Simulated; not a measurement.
## Geometry relaxation of Al3As3H10 (part 1 of 3)

The run: geometry relaxation of Al3As3H10 (16 atoms in the cell). Method and program: DFT PBE, scalar-relativistic, plane waves, PAW, no spin polarisation.

The structure derives from a Materials Project entry. It belongs to a series of runs on one base structure; here: wire along [0 0 1], 6 atoms a period, capped with H. Figures and captions count atoms from 1; the log counts them from 0 in places.

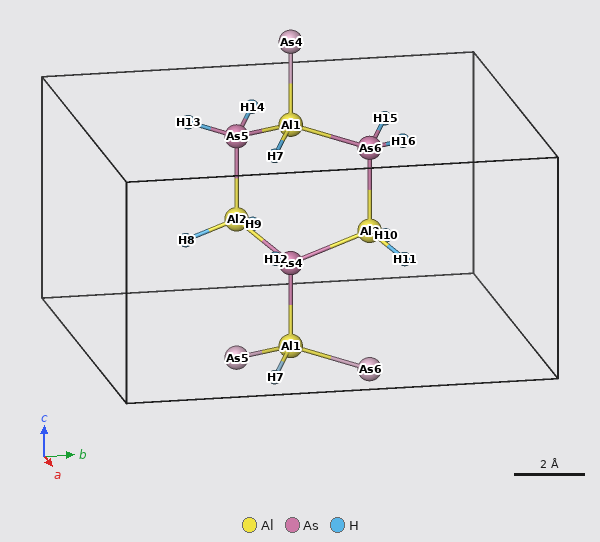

The starting structure (ball-and-stick view of the cell of the calculation, with the vacuum cut short, seen slightly off an axis; neighbours outside the cell are drawn fainter; atoms are numbered from 1 in the order of the input). An atom can appear more than once, as a periodic image.

**The input**
```yaml
crystal:
  lattice:
    - [13.6, 0.0, 0.0]
    - [0.0, 15.1, 0.0]
    - [0.0, 0.0, 6.6411715163]
  atoms:
    - { symbol: Al, position: [0.5742951077, 0.4863156845, 0.0006951204] }
    - { symbol: Al, position: [0.4257048923, 0.4090491301, 0.5006951204] }
    - { symbol: Al, position: [0.5742951077, 0.6408487934, 0.5006951204] }
    - { symbol: As, position: [0.5742951077, 0.4863156845, 0.3753048796] }
    - { symbol: As, position: [0.4257048923, 0.4090491301, 0.8753048796] }
    - { symbol: As, position: [0.5742951077, 0.6408487934, 0.8753048796] }
    - { symbol: H, position: [0.6702530969, 0.4364177611, 0.9197194294] }
    - { symbol: H, position: [0.4257048923, 0.3092532832, 0.4197194294] }
    - { symbol: H, position: [0.3297469031, 0.4589470535, 0.4197194294] }
    - { symbol: H, position: [0.4783371185, 0.6907467168, 0.4197194294] }
    - { symbol: H, position: [0.6702530969, 0.6907467168, 0.4197194294] }
    - { symbol: H, position: [0.6654551975, 0.4389126572, 0.4522317861] }
    - { symbol: H, position: [0.4257048923, 0.3142430755, 0.9522317861] }
    - { symbol: H, position: [0.3345448025, 0.4564521574, 0.9522317861] }
    - { symbol: H, position: [0.483135018, 0.6882518207, 0.9522317861] }
    - { symbol: H, position: [0.6654551975, 0.6882518207, 0.9522317861] }
basis:
  ecutwfc: 420
kpoints:
  mp_grid: { grid: [1, 1, 5] }
hamiltonian:
  xc: pbe
scf:
  occupations: { method: gaussian, width: 0.05 }
output:
  forces: true
  stress: true
  eigenvalues: true
  populations: true
  write_density: true
  write_potential: true
  elf: true
  volumetric_format: npy
relax:
  adjacent_minimum: "off"
  f_tol: 0.02
  max_steps: 45
  cell: { fix: [a, b, alpha, beta, gamma], stress_tol: 0.03 }
```

Hardware: 4 threads of Arm Neoverse V1, 24 GiB of memory available, shared host.

Run as:
```bash
dft run input.yaml --threads 4 --pin off --max-ram 11264MiB --backend cpu --events-out ev --progress --plain --runs-dir out
```

**What the program printed**
```
Engine: dft, aarch64-unknown-linux-gnu
Pseudopotentials: kind: paw
Pseudopotential: Al, paw, valence charge 3, recommended cutoff 420 eV (normal), Al.paw
Pseudopotential: As, paw, valence charge 15, recommended cutoff 420 eV (normal), As.paw
Pseudopotential: H, paw, valence charge 1, recommended cutoff 420 eV (normal), H.paw
Functional definition: PBE
  parameter kappa = 0.804
  parameter beta = 0.06672455060314922
  exchange = pbe_x(kappa = kappa, mu = beta*pi^2/3)
  correlation = pbe_c(beta = beta)
Crystal: 16 atoms, lattice volume = 1363.831 Å³
Basis set: ecut = 420 eV, 26669 PW (Γ), exchange–correlation on 192×216×90 points (8 copies of the dense FFT grid, shifted against one another)
Bands: 48, of which v1, the nominal top of the filled ones, is band 32 counted from 1 (31 counted from 0)
Symmetry: 1 space group operations
Space group: P1 (ITA 1), of the structure as read, at distance tolerance 1.1e-4 Å
k-points: 3 of 5 (time reversal used)
Non-local potential: Al, projectors of the file, l = 0: 2, l = 1: 2, l = 2: 1
Non-local potential: As, projectors of the file, l = 0: 2, l = 1: 2, l = 2: 3, l = 3: 1
Non-local potential: H, projectors of the file, l = 0: 2, l = 1: 1
PAW form: soft (Blöchl's): semilocal exchange-correlation on the pseudo side does not see the compensation charge
PAW one-centre angular grid: Al, 110 points (default); XC on 64 Gauss nodes
PAW one-centre angular grid: As, 590 points (default); XC on 64 Gauss nodes
PAW one-centre angular grid: H, 110 points (default); XC on 64 Gauss nodes
Initial density: superposition of atomic densities (neutral atoms: chi_scale 0, normalization atom), corrected by the library's trained network
Initial wavefunctions: pseudopotential atomic-orbital guess
Functional: x = pbe(κ = 0.804, μ = 0.2195149727645171), c = pbe(β = 0.06672455060314922)
SCF iter   1: F=—  HF=-16338.427564 eV  |F-HF|=—  |Δ(HF+E_count)|=         —  Δρ=1.36e-3  dr2=6.18e-2  ethr=1.77e-3  ⟨swp⟩=8.0  Hψ=753  notcnv=0  defer=8
preconditioner: auto → Resta (q_TF=auto, 1.639 Å⁻¹)  ε∞=1.4  [insulator: Δε(μ)=3.768 eV  Ē_g=9.264 eV  σ=0.050 eV  W_gap=1.00  n_scr=106 (ndim 8)  ℏωp=5.9 eV  f_vac=0.757  D(μ)=0.00/eV (n_scr^D=0)  ε∞_Penn≈1.4  vacuum switching on, ρ_ref=6.2e-3 e/Å³]
SCF iter   2: F=—  HF=-16338.416783 eV  |F-HF|=—  |Δ(HF+E_count)|=   1.08e-2  Δρ=4.43e-4  dr2=4.79e-3  ethr=9.65e-5  ⟨swp⟩=3.0  Hψ=241  notcnv=0  defer=30
SCF iter   3: F=—  HF=-16338.420955 eV  |F-HF|=—  |Δ(HF+E_count)|=   4.17e-3  Δρ=1.99e-4  dr2=6.53e-4  ethr=7.49e-6  ⟨swp⟩=2.0  Hψ=174  notcnv=0  defer=30
SCF iter   4: F=—  HF=-16338.422440 eV  |F-HF|=—  |Δ(HF+E_count)|=   1.48e-3  Δρ=6.72e-5  dr2=8.09e-5  ethr=1.02e-6  ⟨swp⟩=2.0  Hψ=164  notcnv=0  defer=30
SCF iter   5: F=—  HF=-16338.422639 eV  |F-HF|=—  |Δ(HF+E_count)|=   1.99e-4  Δρ=1.46e-5  dr2=7.08e-6  ethr=1.26e-7  ⟨swp⟩=2.0  Hψ=175  notcnv=0  defer=30
SCF iter   6: F=—  HF=-16338.422638 eV  |F-HF|=—  |Δ(HF+E_count)|=   9.62e-7  Δρ=4.71e-6  dr2=2.73e-7  ethr=1.11e-8  ⟨swp⟩=3.0  Hψ=222  notcnv=0  defer=30
iter 7 did not close the SCF: its close was put off until two iterations running show no level that it waits for move by more than its bar (scf_convergence_deferred on its scf_iter line)
SCF iter   7: F=-16338.422639 eV  HF=-16338.422639 eV  |F-HF|=1.10e-7  |Δ(HF+E_count)|=   9.27e-7  Δρ=1.52e-6  dr2=4.31e-8  ethr=1.56e-10  ⟨swp⟩=25.0  Hψ=1278  notcnv=0
iter 8 did not close the SCF: its close was put off until two iterations running show no level that it waits for move by more than its bar (scf_convergence_deferred on its scf_iter line)
SCF iter   8: F=-16338.422639 eV  HF=-16338.422639 eV  |F-HF|=5.31e-9  |Δ(HF+E_count)|=   1.23e-7  Δρ=3.72e-7  dr2=2.90e-9  ethr=6.73e-11  ⟨swp⟩=11.7  Hψ=903  notcnv=0
SCF iter   9: F=-16338.422639 eV  HF=-16338.422639 eV  |F-HF|=2.58e-10  |Δ(HF+E_count)|=   6.48e-9  Δρ=9.87e-8  dr2=1.89e-10  ethr=4.53e-12  ⟨swp⟩=7.3  Hψ=786  notcnv=0
SCF 1 converged in 9 iterations: F = -16338.422639 eV  dr2 = 1.89e-10
  greatest PAW one-centre occupation: 0.999 electrons in one spin orbital (limit 2), on the As atom at site 5 (counted from 0), in its partial waves of l = 2
relax step   1: F+E_penalty+E_count = -16338.42263929 eV  Δ(F+E_penalty+E_count) = +0.000e0 eV  max|allowed force component| = 7.269e-1 eV/Å  Δτ_max = 0.0000 Å  P = +0.062 GPa  Ω = 1363.831 Å³  fix = [a, b, alpha, beta, gamma]  reactions: a -0.054, b +0.018 GPa; alpha +0.015, beta -0.027, gamma -0.062 GPa/rad  (9 SCF iters, dr2 threshold 1.00e-7 eV, accepted)
Crystal: 16 atoms, lattice volume = 1369.664 Å³
Basis set: ecut = 420 eV, 26761 PW (Γ), exchange–correlation on 192×216×90 points (8 copies of the dense FFT grid, shifted against one another)
Initial density: handed on by an earlier stage of this run
Initial wavefunctions: those handed on with the density
iter 1 solved again at ethr=7.97e-4 eV; its pass at ethr=3.10e-3 eV (dr2=5.10e-1 eV) is discarded
SCF iter   1: F=—  HF=-16338.997398 eV  |F-HF|=—  |Δ(HF+E_count)|=         —  Δρ=5.85e-3  dr2=5.23e-1  ethr=7.97e-4  ⟨swp⟩=2.7  Hψ=733  notcnv=0
preconditioner: auto → Resta (q_TF=auto, 1.637 Å⁻¹)  ε∞=1.4  [insulator: Δε(μ)=4.062 eV  Ē_g=9.235 eV  σ=0.050 eV  W_gap=1.00  n_scr=106 (ndim 8)  ℏωp=5.9 eV  f_vac=0.760  D(μ)=0.00/eV (n_scr^D=0)  ε∞_Penn≈1.4  vacuum switching on, ρ_ref=6.2e-3 e/Å³]
SCF iter   2: F=—  HF=-16338.863562 eV  |F-HF|=—  |Δ(HF+E_count)|=   1.34e-1  Δρ=2.63e-3  dr2=7.22e-2  ethr=7.97e-4  ⟨swp⟩=3.7  Hψ=280  notcnv=0
SCF iter   3: F=—  HF=-16338.859154 eV  |F-HF|=—  |Δ(HF+E_count)|=   4.41e-3  Δρ=5.62e-4  dr2=3.28e-3  ethr=1.13e-4  ⟨swp⟩=2.3  Hψ=226  notcnv=0  defer=30
SCF iter   4: F=—  HF=-16338.859836 eV  |F-HF|=—  |Δ(HF+E_count)|=   6.82e-4  Δρ=1.47e-4  dr2=4.97e-4  ethr=5.13e-6  ⟨swp⟩=2.0  Hψ=210  notcnv=0  defer=30
SCF iter   5: F=—  HF=-16338.859678 eV  |F-HF|=—  |Δ(HF+E_count)|=   1.58e-4  Δρ=4.26e-5  dr2=3.35e-5  ethr=7.76e-7  ⟨swp⟩=2.0  Hψ=210  notcnv=0  defer=30
SCF iter   6: F=—  HF=-16338.859684 eV  |F-HF|=—  |Δ(HF+E_count)|=   6.33e-6  Δρ=1.24e-5  dr2=3.43e-6  ethr=5.23e-8  ⟨swp⟩=2.0  Hψ=158  notcnv=0  defer=30
SCF iter   7: F=-16338.859685 eV  HF=-16338.859685 eV  |F-HF|=1.31e-7  |Δ(HF+E_count)|=   7.93e-7  Δρ=3.26e-6  dr2=1.33e-7  ethr=2.50e-9  ⟨swp⟩=23.0  Hψ=1353  notcnv=0
SCF 2 converged in 7 iterations: F = -16338.859685 eV  dr2 = 1.33e-7
[... from here on the iterations of each SCF are left out, up to the last one ...]
  Residual-converged pass: ⟨swp⟩=1.3  Hψ=157  notcnv=0  max |occ|·‖R‖ = 6.8e-9 eV (tolerance 1.0e-8 eV)  dr2=1.33e-7  dr2_onsite=7.86e-9  max |Δocc| = 0.0e0
relax step   2: F+E_penalty+E_count = -16338.85968507 eV  Δ(F+E_penalty+E_count) = -4.370e-1 eV  max|allowed force component| = 3.102e-1 eV/Å  Δτ_max = 0.1934 Å  P = -0.068 GPa  Ω = 1369.664 Å³  energy of the carried Pulay correction = -6.294e-4 eV  fix = [a, b, alpha, beta, gamma]  reactions: a -0.141, b -0.077 GPa; alpha +0.001, beta -0.002, gamma -0.055 GPa/rad  (7 SCF iters, dr2 threshold 1.60e-6 eV, accepted)
Crystal: 16 atoms, lattice volume = 1374.377 Å³
Basis set: ecut = 420 eV, 26885 PW (Γ), exchange–correlation on 192×216×90 points (8 copies of the dense FFT grid, shifted against one another)
preconditioner: auto → Resta (q_TF=auto, 1.636 Å⁻¹)  ε∞=1.4  [insulator: Δε(μ)=4.194 eV  Ē_g=9.274 eV  σ=0.050 eV  W_gap=1.00  n_scr=106 (ndim 8)  ℏωp=5.8 eV  f_vac=0.760  D(μ)=0.00/eV (n_scr^D=0)  ε∞_Penn≈1.4  vacuum switching on, ρ_ref=6.2e-3 e/Å³]
SCF 3 converged in 6 iterations: F = -16338.895062 eV  dr2 = 2.03e-7
  Residual-converged pass: ⟨swp⟩=1.0  Hψ=156  notcnv=0  max |occ|·‖R‖ = 7.0e-9 eV (tolerance 1.0e-8 eV)  dr2=2.03e-7  dr2_onsite=1.77e-8  max |Δocc| = 0.0e0
relax step   3: F+E_penalty+E_count = -16338.89506219 eV  Δ(F+E_penalty+E_count) = -3.538e-2 eV  max|allowed force component| = 9.335e-2 eV/Å  Δτ_max = 0.0521 Å  P = +0.021 GPa  Ω = 1374.377 Å³  energy of the carried Pulay correction = -1.136e-3 eV  fix = [a, b, alpha, beta, gamma]  reactions: a +0.010, b -0.010 GPa; alpha -0.005, beta +0.009, gamma +0.017 GPa/rad  (6 SCF iters, dr2 threshold 1.60e-6 eV, accepted)
Crystal: 16 atoms, lattice volume = 1379.995 Å³
Basis set: ecut = 420 eV, 26989 PW (Γ), exchange–correlation on 192×216×90 points (8 copies of the dense FFT grid, shifted against one another)
preconditioner: auto → Resta (q_TF=auto, 1.635 Å⁻¹)  ε∞=1.4  [insulator: Δε(μ)=4.167 eV  Ē_g=9.263 eV  σ=0.050 eV  W_gap=1.00  n_scr=106 (ndim 8)  ℏωp=5.8 eV  f_vac=0.761  D(μ)=0.00/eV (n_scr^D=0)  ε∞_Penn≈1.4  vacuum switching on, ρ_ref=6.2e-3 e/Å³]
SCF 4 converged in 6 iterations: F = -16338.903684 eV  dr2 = 9.83e-8
relax step   4: F+E_penalty+E_count = -16338.90368425 eV  Δ(F+E_penalty+E_count) = -8.622e-3 eV  max|allowed force component| = 7.720e-2 eV/Å  Δτ_max = 0.0382 Å  P = +0.027 GPa  Ω = 1379.995 Å³  energy of the carried Pulay correction = -1.738e-3 eV  fix = [a, b, alpha, beta, gamma]  reactions: a +0.011, b +0.008 GPa; alpha -0.002, beta +0.003, gamma +0.003 GPa/rad  (6 SCF iters, dr2 threshold 5.45e-7 eV, accepted)
Crystal: 16 atoms, lattice volume = 1381.527 Å³
Basis set: ecut = 420 eV, 27013 PW (Γ), exchange–correlation on 192×216×90 points (8 copies of the dense FFT grid, shifted against one another)
preconditioner: auto → Resta (q_TF=auto, 1.635 Å⁻¹)  ε∞=1.4  [insulator: Δε(μ)=4.183 eV  Ē_g=9.268 eV  σ=0.050 eV  W_gap=1.00  n_scr=106 (ndim 8)  ℏωp=5.8 eV  f_vac=0.761  D(μ)=0.00/eV (n_scr^D=0)  ε∞_Penn≈1.4  vacuum switching on, ρ_ref=6.2e-3 e/Å³]
SCF 5 converged in 6 iterations: F = -16338.909535 eV  dr2 = 2.07e-7
relax step   5: F+E_penalty+E_count = -16338.90953548 eV  Δ(F+E_penalty+E_count) = -5.851e-3 eV  max|allowed force component| = 5.235e-2 eV/Å  Δτ_max = 0.0820 Å  P = +0.045 GPa  Ω = 1381.527 Å³  energy of the carried Pulay correction = -1.901e-3 eV  fix = [a, b, alpha, beta, gamma]  reactions: a +0.019, b +0.029 GPa; alpha -0.008, beta +0.014, gamma -0.009 GPa/rad  (6 SCF iters, dr2 threshold 3.73e-7 eV, accepted)
Crystal: 16 atoms, lattice volume = 1399.249 Å³
Basis set: ecut = 420 eV, 27309 PW (Γ), exchange–correlation on 192×216×90 points (8 copies of the dense FFT grid, shifted against one another)
preconditioner: auto → Resta (q_TF=auto, 1.632 Å⁻¹)  ε∞=1.4  [insulator: Δε(μ)=4.162 eV  Ē_g=9.238 eV  σ=0.050 eV  W_gap=1.00  n_scr=106 (ndim 8)  ℏωp=5.8 eV  f_vac=0.762  D(μ)=0.00/eV (n_scr^D=0)  ε∞_Penn≈1.4  vacuum switching on, ρ_ref=6.2e-3 e/Å³]
SCF 6 converged in 9 iterations: F = -16338.920495 eV  dr2 = 2.04e-10
relax step   6: F+E_penalty+E_count = -16338.92049509 eV  Δ(F+E_penalty+E_count) = -1.096e-2 eV  max|allowed force component| = 1.014e-1 eV/Å  Δτ_max = 0.1169 Å  P = -0.007 GPa  Ω = 1399.249 Å³  energy of the carried Pulay correction = -3.781e-3 eV  fix = [a, b, alpha, beta, gamma]  reactions: a -0.025, b -0.020 GPa; alpha +0.011, beta -0.019, gamma -0.005 GPa/rad  (9 SCF iters, dr2 threshold 1.71e-7 eV, accepted)
Crystal: 16 atoms, lattice volume = 1406.035 Å³
Basis set: ecut = 420 eV, 27501 PW (Γ), exchange–correlation on 192×216×90 points (8 copies of the dense FFT grid, shifted against one another)
preconditioner: auto → Resta (q_TF=auto, 1.630 Å⁻¹)  ε∞=1.4  [insulator: Δε(μ)=4.144 eV  Ē_g=9.241 eV  σ=0.050 eV  W_gap=1.00  n_scr=106 (ndim 8)  ℏωp=5.8 eV  f_vac=0.761  D(μ)=0.00/eV (n_scr^D=0)  ε∞_Penn≈1.4  vacuum switching on, ρ_ref=6.2e-3 e/Å³]
SCF 7 converged in 6 iterations: F = -16338.922951 eV  dr2 = 8.19e-8
relax step   7: F+E_penalty+E_count = -16338.92295068 eV  Δ(F+E_penalty+E_count) = -2.456e-3 eV  max|allowed force component| = 4.887e-2 eV/Å  Δτ_max = 0.0414 Å  P = -0.014 GPa  Ω = 1406.035 Å³  energy of the carried Pulay correction = -4.494e-3 eV  fix = [a, b, alpha, beta, gamma]  reactions: a -0.027, b -0.009 GPa; alpha +0.005, beta -0.008, gamma -0.015 GPa/rad  (6 SCF iters, dr2 threshold 6.42e-7 eV, accepted)
Crystal: 16 atoms, lattice volume = 1405.860 Å³
Basis set: ecut = 420 eV, 27485 PW (Γ), exchange–correlation on 192×216×90 points (8 copies of the dense FFT grid, shifted against one another)
preconditioner: auto → Resta (q_TF=auto, 1.630 Å⁻¹)  ε∞=1.4  [insulator: Δε(μ)=4.171 eV  Ē_g=9.250 eV  σ=0.050 eV  W_gap=1.00  n_scr=106 (ndim 8)  ℏωp=5.8 eV  f_vac=0.761  D(μ)=0.00/eV (n_scr^D=0)  ε∞_Penn≈1.4  vacuum switching on, ρ_ref=6.2e-3 e/Å³]
SCF 8 converged in 6 iterations: F = -16338.925258 eV  dr2 = 8.94e-8
relax step   8: F+E_penalty+E_count = -16338.92525818 eV  Δ(F+E_penalty+E_count) = -2.307e-3 eV  max|allowed force component| = 1.522e-2 eV/Å  Δτ_max = 0.0490 Å  P = -0.000 GPa  Ω = 1405.860 Å³  energy of the carried Pulay correction = -4.476e-3 eV  fix = [a, b, alpha, beta, gamma]  reactions: a +0.000, b -0.001 GPa; alpha -0.002, beta +0.004, gamma +0.001 GPa/rad  (6 SCF iters, dr2 threshold 1.49e-7 eV, accepted)
Crystal: 16 atoms, lattice volume = 1407.645 Å³
Basis set: ecut = 420 eV, 27521 PW (Γ), exchange–correlation on 192×216×90 points (8 copies of the dense FFT grid, shifted against one another)
preconditioner: auto → Resta (q_TF=auto, 1.630 Å⁻¹)  ε∞=1.4  [insulator: Δε(μ)=4.169 eV  Ē_g=9.247 eV  σ=0.050 eV  W_gap=1.00  n_scr=106 (ndim 8)  ℏωp=5.8 eV  f_vac=0.761  D(μ)=0.00/eV (n_scr^D=0)  ε∞_Penn≈1.4  vacuum switching on, ρ_ref=6.2e-3 e/Å³]
SCF 9 converged in 9 iterations: F = -16338.925510 eV  dr2 = 9.65e-12
relax step   9: F+E_penalty+E_count = -16338.92550970 eV  Δ(F+E_penalty+E_count) = -2.515e-4 eV  max|allowed force component| = 1.720e-2 eV/Å  Δτ_max = 0.0320 Å  P = -0.003 GPa  Ω = 1407.645 Å³  energy of the carried Pulay correction = -4.663e-3 eV  fix = [a, b, alpha, beta, gamma]  reactions: a -0.003, b -0.003 GPa; alpha -0.001, beta +0.001, gamma +0.001 GPa/rad  (9 SCF iters, accepted)
Crystal: 16 atoms, lattice volume = 1408.246 Å³
Basis set: ecut = 420 eV, 27529 PW (Γ), exchange–correlation on 192×216×90 points (8 copies of the dense FFT grid, shifted against one another)
preconditioner: auto → Resta (q_TF=auto, 1.630 Å⁻¹)  ε∞=1.4  [insulator: Δε(μ)=4.174 eV  Ē_g=9.248 eV  σ=0.050 eV  W_gap=1.00  n_scr=106 (ndim 8)  ℏωp=5.8 eV  f_vac=0.761  D(μ)=0.00/eV (n_scr^D=0)  ε∞_Penn≈1.4  vacuum switching on, ρ_ref=6.2e-3 e/Å³]
SCF 10 converged in 9 iterations: F = -16338.925572 eV  dr2 = 7.00e-12
```

The PBE cell relaxation behind this (16 atoms in its input) took 86 s of wall time on 4 threads of Arm Neoverse V1. The machine was shared, and the program was a development build.
